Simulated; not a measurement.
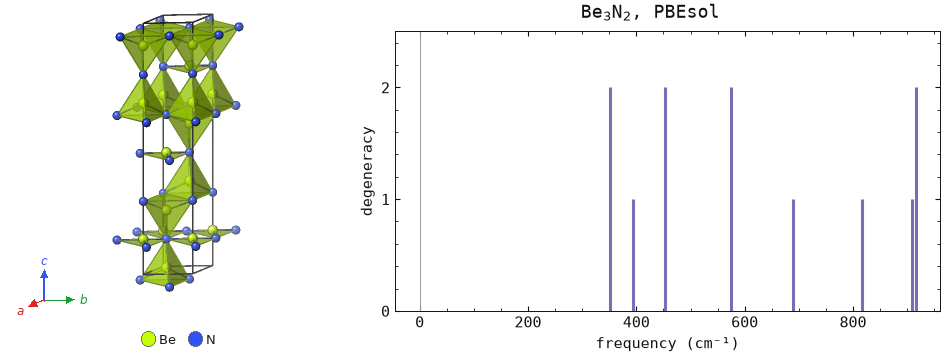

The picture above shows the zone-centre optical phonon frequencies (the three acoustic modes are left out) for Be₃N₂, space group R3m (No. 160). The conventional cell is drawn beside the plot.

Structure:
```
CELL_PARAMETERS angstrom
1.42612 0.82337 4.89002
-1.42612 0.82337 4.89002
0.00000 -1.64674 4.89002
ATOMIC_POSITIONS crystal
Be 0.85918 0.85918 0.85918
Be 0.31751 0.31751 0.31751
Be 0.08891 0.08891 0.08891
N 0.20410 0.20410 0.20410
N 0.70840 0.70840 0.70840
```

Method: harmonic phonon frequencies at the zone centre with atoms at rest in the given cell, without the long-range term of polar modes, the three translations left out, imaginary frequencies are negative; plane waves with PAW datasets, Γ-centred k mesh. Level: PBEsol, no spin polarisation.

wave cutoff 420 eV; k mesh 9×9×9; occupations fixed; volume relative to the relaxed cell 1.02; phonon method linear response.

This calculation gives: highest mode 915.4 cm⁻¹ and lowest optical mode 351.3 cm⁻¹.

Now the cell is compressed by 5.3 % in volume, to 6.52 Å³/atom. How do these quantities change?

The highest mode rises from 915.4 to 979.0 cm⁻¹ (+6.9 %) and the lowest optical mode rises from 351.3 to 360.2 cm⁻¹ (+2.5 %). The shift of the highest mode amounts to a Grüneisen parameter of 1.23.

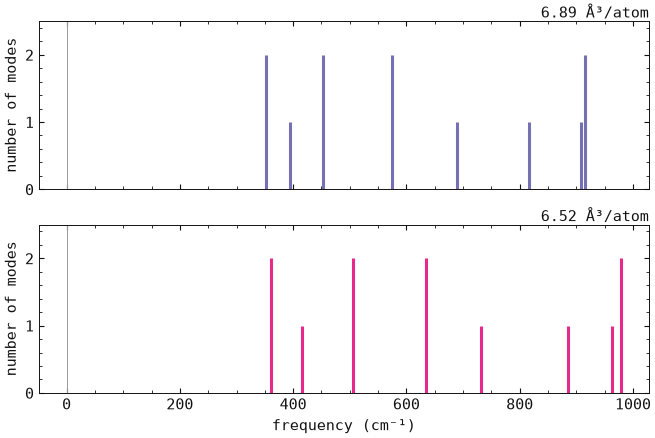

The two results together.

For both, limits of the calculation: odd k mesh can miss points on the zone edge.

Of two timed runs behind this (PBEsol phonon), the shorter needed 2.6 min of wall time and the longer 2.9 min, on one thread (processor not recorded). The program was a development build.
